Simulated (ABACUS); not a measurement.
## Electronic-structure run, with input and output: Na2S (part 2 of 2)

The same run, continued: Na2S (Fm-3m, 3 atoms in the cell); Kohn-Sham DFT of a periodic cell, LDA, PseudoDojo NC SR 0.4.1 LDA stringent, no spin polarisation (ABACUS 3.10.1); cutoff 1210.91 eV, 6×6×6 k-mesh, fermi-dirac of 0.05 eV. The structure derives from an entry of the Crystallography Open Database.

Geometry of the input (Å; fractional positions):
```
0.0000  3.2735  3.2735
3.2735  0.0000  3.2735
3.2735  3.2735  0.0000
S  0.0000  0.0000  0.0000
Na 0.7500  0.7500  0.7500
Na 0.2500  0.2500  0.2500
```

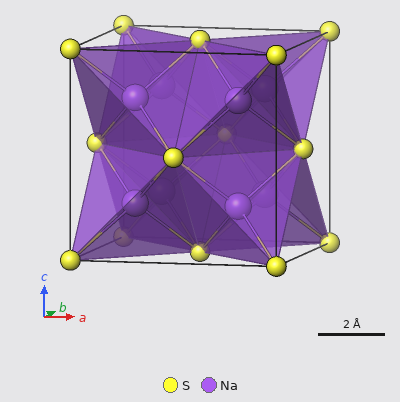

Figure 1. The structure (polyhedral view of the cell 4 times as large as that of the calculation, set on its symmetry axes, seen slightly off an axis; polyhedra are completed across the faces of the cell). An atom can appear more than once, as a periodic image.

The program's output, continued
```
----------------------------------------------------------
 E_KohnSham     -204.7405535497      -2785.6381399500
 E_Harris       -206.5871553864      -2810.7624468662
 E_Fermi        0.1524792345         2.0745864156
----------------------------------------------------------

 PW ALGORITHM --------------- ION=   1  ELEC=   2--------------------------------

 Density error is 0.0325411749298
                          Error Threshold = 0.000947050038119
----------------------------------------------------------
     Energy           Rydberg                 eV
----------------------------------------------------------
 E_KohnSham     -204.7984703534      -2786.4261384904
 E_Harris       -204.7546517354      -2785.8299556070
 E_Fermi        0.2256289476         3.0698393210
----------------------------------------------------------

 PW ALGORITHM --------------- ION=   1  ELEC=   3--------------------------------

 Density error is 0.00190361675893
                          Error Threshold = 0.000135588228874
----------------------------------------------------------
     Energy           Rydberg                 eV
----------------------------------------------------------
 E_KohnSham     -204.8040999455      -2786.5027330209
 E_Harris       -204.8080733640      -2786.5567941521
 E_Fermi        0.2083524410         2.8347803894
----------------------------------------------------------

 PW ALGORITHM --------------- ION=   1  ELEC=   4--------------------------------

 Density error is 3.02134042115e-05
                          Error Threshold = 7.93173649555e-06
----------------------------------------------------------
     Energy           Rydberg                 eV
----------------------------------------------------------
 E_KohnSham     -204.8042355154      -2786.5045775433
 E_Harris       -204.8140169063      -2786.6376601942
 E_Fermi        0.2119449898         2.8836595244
----------------------------------------------------------

 PW ALGORITHM --------------- ION=   1  ELEC=   5--------------------------------

 Density error is 3.18391710463e-06
                          Error Threshold = 1.25889184215e-07
----------------------------------------------------------
     Energy           Rydberg                 eV
----------------------------------------------------------
 E_KohnSham     -204.8042420870      -2786.5046669545
 E_Harris       -204.7990275798      -2786.4337199440
 E_Fermi        0.2075044804         2.8232432936
----------------------------------------------------------

 PW ALGORITHM --------------- ION=   1  ELEC=   6--------------------------------

 Density error is 1.62667119556e-07
                          Error Threshold = 1.32663212693e-08
----------------------------------------------------------
     Energy           Rydberg                 eV
----------------------------------------------------------
 E_KohnSham     -204.8042423847      -2786.5046710053
 E_Harris       -204.8016585649      -2786.4695163338
 E_Fermi        0.2076690030         2.8254817393
----------------------------------------------------------

 PW ALGORITHM --------------- ION=   1  ELEC=   7--------------------------------

 Density error is 1.26793984158e-08
                          Error Threshold = 6.77779664817e-10
----------------------------------------------------------
     Energy           Rydberg                 eV
----------------------------------------------------------
 E_KohnSham     -204.8042424240      -2786.5046715404
 E_Harris       -204.8047972670      -2786.5122205661
 E_Fermi        0.2077134739         2.8260867964
----------------------------------------------------------

 PW ALGORITHM --------------- ION=   1  ELEC=   8--------------------------------

 Density error is 1.86667577629e-10
                          Error Threshold = 5.28308267325e-11
----------------------------------------------------------
     Energy           Rydberg                 eV
----------------------------------------------------------
 E_KohnSham     -204.8042424262      -2786.5046715696
 E_KS(sigma->0) -204.8042424262      -2786.5046715695
 E_Harris       -204.8041596988      -2786.5035460062
 E_band         -32.9548784415       -448.3741237015
 E_one_elec     -148.4274095932      -2019.4585098476
 E_Hartree      78.3586373620        1066.1239556383
 E_xc           -33.0903171880       -450.2168623838
 E_Ewald        -101.6451530070      -1382.9532549764
 E_entropy(-TS) -0.0000000000        -0.0000000000
 E_descf        0.0000000000         0.0000000000
 E_exx          0.0000000000         0.0000000000
 E_Fermi        0.2077070289         2.8259991072
----------------------------------------------------------

 charge density convergence is achieved
 final etot is -2786.5046716 eV
 EFERMI = 2.8259991072 eV

 STATE ENERGY(eV) AND OCCUPATIONS    NSPIN == 1
 1/4 kpoint (Cartesian) = 0.0000 0.0000 0.0000 (6735 pws)
       1       -47.9959     0.00925926
       2       -47.9832     0.00925926
       3       -20.5360     0.00925926
       4       -20.5360     0.00925926
       5       -20.5360     0.00925926
       6       -20.4807     0.00925926
       7       -20.4807     0.00925926
       8       -20.4807     0.00925926
       9       -8.40486     0.00925926
      10        1.70147     0.00925926
      11        1.70147     0.00925926
      12        1.70147     0.00925926
      13        3.93464    2.17283e-12
      14        9.20082    3.94066e-58
      15        9.20082    3.94066e-58
      16        9.20082    3.94066e-58
      17        10.9094    5.69263e-73
      18        10.9094    5.69263e-73
      19        12.6686    2.98687e-88
      20        12.6686    2.98687e-88
      21        12.6686    2.98687e-88
      22        14.7982        0.00000

 2/4 kpoint (Cartesian) = 0.025457 0.025457 0.025457 (6687 pws)
       1       -47.9950      0.0740741
       2       -47.9841      0.0740741
       3       -20.5336      0.0740741
       4       -20.5325      0.0740741
       5       -20.5325      0.0740741
       6       -20.4862      0.0740741
       7       -20.4846      0.0740741
       8       -20.4846      0.0740741
       9       -8.34475      0.0740741
      10        1.08111      0.0740741
      11        1.66504      0.0740741
      12        1.66504      0.0740741
      13        4.72403    2.41875e-18
      14        8.83001    5.24147e-54
      15        9.30838    3.66763e-58
      16        9.30838    3.66763e-58
      17        10.4247    7.38811e-68
      18        10.4247    7.38811e-68
      19        12.0424    6.55533e-82
      20        14.0085        0.00000
      21        14.0085        0.00000
      22        15.7142        0.00000

 3/4 kpoint (Cartesian) = 0.050914 0.050914 0.050914 (6724 pws)
       1       -47.9927      0.0740741
       2       -47.9863      0.0740741
       3       -20.5265      0.0740741
       4       -20.5229      0.0740741
       5       -20.5229      0.0740741
       6       -20.4995      0.0740741
       7       -20.4951      0.0740741
       8       -20.4951      0.0740741
       9       -8.22016      0.0740741
      10       0.299623      0.0740741
      11        1.59579      0.0740741
      12        1.59579      0.0740741
      13        5.80740    9.40963e-28
      14        8.23652    7.48926e-49
      15        8.89061    1.55991e-54
      16        8.89061    1.55991e-54
      17        11.2526    4.75924e-75
      18        11.2526    4.75924e-75
      19        11.8394    3.80630e-80
      20        15.2931        0.00000
      21        15.2931        0.00000
      22        15.6032        0.00000

 4/4 kpoint (Cartesian) = 0.076371 0.076371 0.076371 (6754 pws)
       1       -47.9895      0.0370370
       2       -47.9895      0.0370370
       3       -20.5172      0.0370370
       4       -20.5120      0.0370370
       5       -20.5100      0.0370370
       6       -20.5100      0.0370370
       7       -20.5084      0.0370370
       8       -20.5084      0.0370370
       9       -8.15545      0.0370370
      10    -0.00330786      0.0370370
      11        1.56280      0.0370370
      12        1.56280      0.0370370
      13        6.22495    1.11102e-31
      14        7.96445    8.64160e-47
      15        8.64472    1.06621e-52
      16        8.64472    1.06621e-52
      17        12.5991    4.79183e-87
      18        12.9501        0.00000
      19        12.9501        0.00000
      20        13.2782        0.00000
      21        13.2782        0.00000
      22        13.8533        0.00000

------------------------------------------------------------------------------------------
 TOTAL-FORCE (eV/Angstrom)
------------------------------------------------------------------------------------------
                        S1         0.0000000000         0.0000000000         0.0000000000
                       Na1         0.0000000000         0.0000000000         0.0000000000
                       Na2         0.0000000000         0.0000000000         0.0000000000
------------------------------------------------------------------------------------------

----------------------------------------------------------------
 TOTAL-STRESS (KBAR)
----------------------------------------------------------------
       -21.4040272775         0.0000000000        -0.0000000000
        -0.0000000000       -21.4040272775         0.0000000000
        -0.0000000000         0.0000000000       -21.4040272775
----------------------------------------------------------------
 TOTAL-PRESSURE: -21.404027 KBAR

 --------------------------------------------
 !FINAL_ETOT_IS -2786.5046715695557396 eV
 --------------------------------------------
```

Standard output
```
ABACUS v3.10.1

               Atomic-orbital Based Ab-initio Computation at UStc

 dft_functional readin is: pz
 dft_functional in pseudopot file is: SLAPWNOGXNOGC
 Please make sure this is what you need
 dft_functional readin is: pz
 dft_functional in pseudopot file is: SLAPWNOGXNOGC
 Please make sure this is what you need

%%%%%%%%%%%%%%%%%%%%%%%%%%%%%%%%%%%%%%%%%%%%%%%%%%%%%%%%%%%%%%%%%%%%%%%%%%%%%%%%%%%%%%%%%%%%%%%%%%%%%%%%%
 Warning: the number of valence electrons in pseudopotential > 1 for Na: [Ne] 3s1
 Pseudopotentials with additional electrons can yield (more) accurate outcomes, but may be less efficient.
 If you're confident that your chosen pseudopotential is appropriate, you can safely ignore this warning.
%%%%%%%%%%%%%%%%%%%%%%%%%%%%%%%%%%%%%%%%%%%%%%%%%%%%%%%%%%%%%%%%%%%%%%%%%%%%%%%%%%%%%%%%%%%%%%%%%%%%%%%%%

 UNIFORM GRID DIM        : 54 * 54 * 54
 UNIFORM GRID DIM(BIG)   : 54 * 54 * 54
 ---------------------------------------------------------
 Self-consistent calculations for electrons
 ---------------------------------------------------------
 SPIN    KPOINTS         PROCESSORS  THREADS
 1       16              4           4
 ---------------------------------------------------------
 Use plane wave basis
 ---------------------------------------------------------
 ELEMENT NATOM       XC
 S       1
 Na      2
 ---------------------------------------------------------
 Initial plane wave basis and FFT box
 ---------------------------------------------------------
 -------------------------------------------
 SELF-CONSISTENT :
 -------------------------------------------
 START CHARGE      : atomic
 ITER       ETOT/eV          EDIFF/eV         DRHO
 DA1     -2.78563814e+03   0.00000000e+00   2.2729e-01
 DA2     -2.78642614e+03  -7.87998540e-01   3.2541e-02
 DA3     -2.78650273e+03  -7.65945305e-02   1.9036e-03
 DA4     -2.78650458e+03  -1.84452234e-03   3.0213e-05
 DA5     -2.78650467e+03  -8.94112001e-05   3.1839e-06
 DA6     -2.78650467e+03  -4.05077029e-06   1.6267e-07
 DA7     -2.78650467e+03  -5.35152182e-07   1.2679e-08
 DA8     -2.78650467e+03  -2.91515548e-08   1.8667e-10
----------------------------------------------------------------
 TOTAL-STRESS (KBAR)
----------------------------------------------------------------
       -21.4040272775         0.0000000000        -0.0000000000
        -0.0000000000       -21.4040272775         0.0000000000
        -0.0000000000         0.0000000000       -21.4040272775
----------------------------------------------------------------
 TOTAL-PRESSURE: -21.404027 KBAR
```
